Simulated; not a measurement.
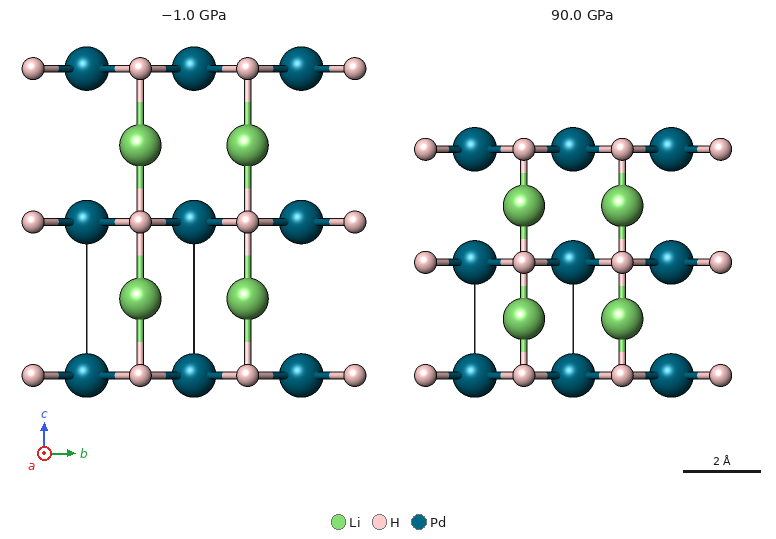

Solid LiHPd (set up in P4/mmm), relaxed (cell and atoms) at several target pressures. The picture shows the first and the last member. The picture is a ball-and-stick view of the cell of the calculation, repeated 1 × 2 × 2 with one cell outlined, seen along the a axis.

Computed with an electronic-structure code: DFT PBE, scalar-relativistic, plane waves, PAW. (plane-wave cutoff 420 eV; k-point mesh 16 × 16 × 12 at −1.0 to 50.0, 16 × 16 × 14 at 90.0 GPa; occupations gaussian; smearing width 0.1 eV; no spin polarisation; cell and atoms relaxed; force threshold 0.008 eV/Å)

| pressure (GPa) | volume (Å³/atom) | a (Å) | c (Å) |
| --- | --- | --- | --- |
| −1.0 | 10.487 | 2.802 | 4.008 |
| 0.0 | 10.340 | 2.795 | 3.972 |
| 1.0 | ? | ? | ? |
| 4.0 | 9.834 | 2.772 | 3.839 |
| 12.0 | 9.087 | 2.737 | 3.639 |
| 25.0 | 8.293 | 2.693 | 3.430 |
| 50.0 | 7.352 | 2.635 | 3.176 |
| 90.0 | 6.498 | 2.569 | 2.954 |

**Fill in the missing row.**

Murnaghan's form V = V₀(1 + B′P/B₀)^(−1/B′), with V₀ = 10.340 Å³ from the row at zero pressure, fits the other rows with B₀ = 73.0 GPa and B′ = 3.70 (largest miss 0.007 Å³). At 1.0 GPa it gives 10.340 × (1 + 3.70 × 1.0/73.0)^(−1/3.70) = 10.203 Å³ per atom. The calculation gives 10.200 Å³/atom (a = 2.788 Å, c = 3.937 Å). The estimate is 0.003 Å³/atom too high. From the first member to the last: H–Li 2.004 → 1.477 Å, Li–Pd 2.818 → 2.341 Å, Pd–Pd 2.802 → 2.569 Å.

The whole series:

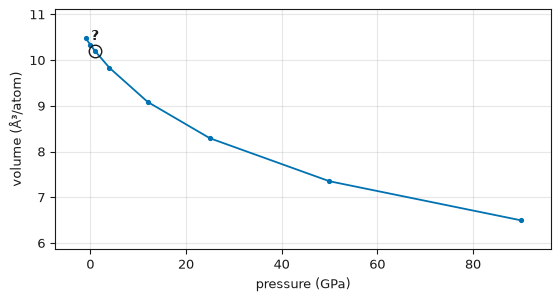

Timing: 8 of the runs behind this (inputs of 3 atoms) took 27 to 45 s of wall time each (median 30 s), on one thread (processor not recorded). Of these: PBE cell relaxation, 45 s. Launch command of the longest: `dft run input.yaml --threads 1 --pin off --max-ram 1331MiB --backend cpu --events-out ev --progress --plain --runs-dir out`. The program was a development build.
